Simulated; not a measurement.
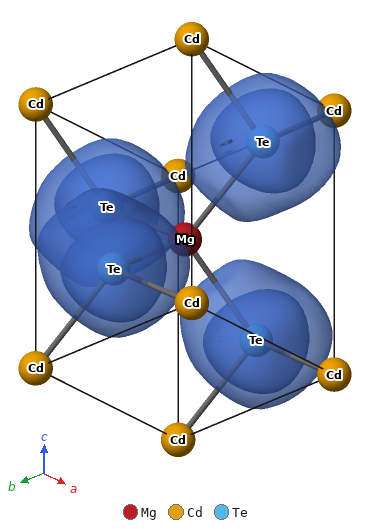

*MgCdTe2. Isosurface of the ELF at 0.6 (blue), seen at an oblique angle. Only the valence region is drawn (cores and ρ < 0.01 e/Å³ removed). Sticks mark near contacts.*

Space group P-4m2; a structure from a database of computed crystals, not necessarily the ambient phase.

Method: DFT LDA, scalar-relativistic, plane waves, PAW.

What do the ELF domains correspond to?

The surface consists of two regions wrapped around Te (the valence shell of each), counted in one cell of 4 atoms. Any copies at cell faces, edges or corners count once. Profiles from the grid: Mg–Te (2.75 Å): the ELF peaks at about 0.85 in the valence shell of Te, 1.4 Å from its nucleus, and is about 0.85 at the midpoint. Cd–Te (2.78 Å): the ELF is about 0.50 at the midpoint and 0.20 at its lowest between the atoms.

Cost: the LDA single point behind this (4 atoms in its input) needed 14 s on one thread of AMD EPYC 9R45 (Zen 5), with a peak memory of 0.61 GiB. The host was shared with other jobs. The program was a development build.
